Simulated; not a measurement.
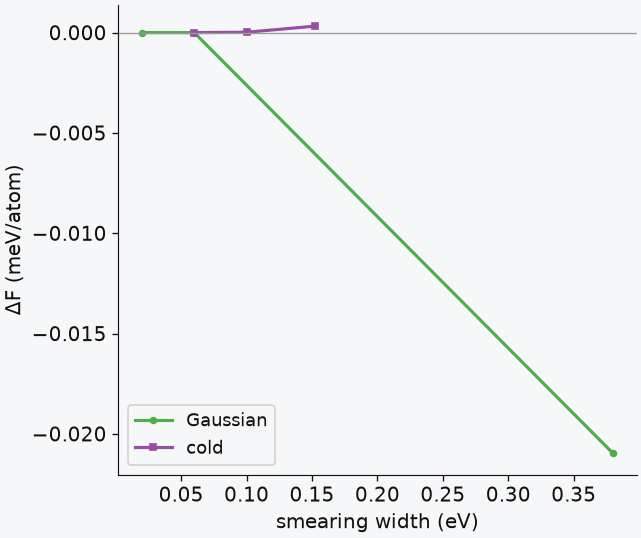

Free energy against smearing width for several smearing schemes.
- system: Ga2AsP (R3m, 4 atoms in the cell)
- method: DFT PBEsol, scalar-relativistic, plane waves, PAW; cutoff 420 eV, 12×12×12 k-mesh
ΔF is counted from the tetrahedron result.

Question: How far does each scheme shift the free energy at its largest width?

Answer: Gaussian smearing: within 1 meV/atom of zero at 0.38 eV. Cold smearing: within 1 meV/atom of zero at 0.152 eV. The width hardly matters here: ΔF stays within 1 meV/atom.

Run times: 7 timed runs behind this (PBEsol single point) needed 46 s to 1.7 min of wall time each (median 90 s), on one thread of Intel Xeon Platinum 8488C (Sapphire Rapids) or Intel Xeon at 2.5 GHz (Skylake/Cascade Lake). Shared hosts; development build.
